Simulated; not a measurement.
```cif
data_structure
_symmetry_space_group_name_H-M 'P 1'
_symmetry_Int_Tables_number 1
_cell_length_a 3.9283
_cell_length_b 3.9283
_cell_length_c 8.7725
_cell_angle_alpha 90.000
_cell_angle_beta 90.000
_cell_angle_gamma 90.000
_cell_volume 135.37
loop_
_atom_site_label
_atom_site_type_symbol
_atom_site_fract_x
_atom_site_fract_y
_atom_site_fract_z
_atom_site_occupancy
Bi1 Bi 0.00000 0.50000 0.14222 1
Bi2 Bi 0.50000 0.00000 0.85778 1
Br1 Br 0.00000 0.50000 0.67597 1
Br2 Br 0.50000 0.00000 0.32403 1
O1 O 0.00000 0.00000 0.00000 1
O2 O 0.50000 0.50000 0.00000 1
```

Space group P4/nmm; changed on purpose from its base cell (volume × 1.03, shape and atoms relaxed).

The calculation used an electronic-structure code, DFT r2SCAN, scalar-relativistic, plane waves, PAW.

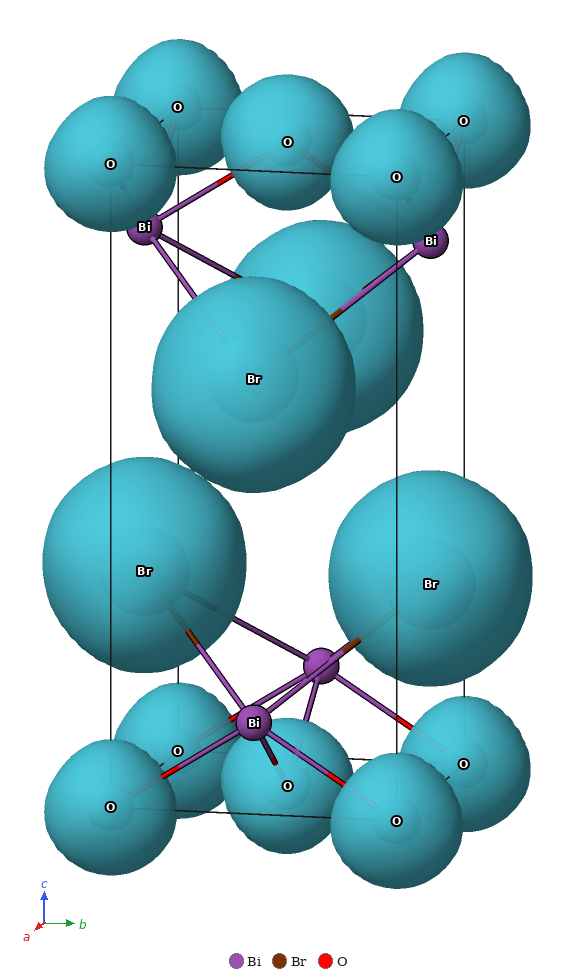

BiBrO. Isosurface of the ELF at 0.65 (cyan), seen slightly off an axis. Only the valence region is drawn (cores and ρ < 0.01 e/Å³ removed). Sticks mark near contacts.

Identify the bonds, lone pairs and shells in this picture.

The surface consists of two regions wrapped around Br (the valence shell of each) and two regions wrapped around O (the valence shell of each), counted in one cell of 6 atoms. Any copies at cell faces, edges or corners count once. Along the contacts the grid gives the following. Bi–O (2.33 Å): the ELF peaks at about 0.85 in the valence shell of O, 0.6 Å from its nucleus, and drops to about 0.20 between the two atoms (no shared electron pair shows on this line). Bi–Br (3.20 Å): the ELF is about 0.20 at the midpoint.

Does the calculation give a band gap?

It is gapped, with a Kohn–Sham gap of 2.7 eV at the computed k-points (the band edges may lie off the mesh, which would make the gap smaller).

A run of the r2SCAN fixed-volume relaxation behind this (6 atoms in its input) needed 58 s on 2 threads of Arm Neoverse V2, with a peak memory of 0.74 GiB. The command was `dft run input.yaml --threads 2 --pin off --max-ram 5120MiB --backend cpu --events-out ev --progress --plain --runs-dir out`. The host was shared with other jobs. The program was a development build.
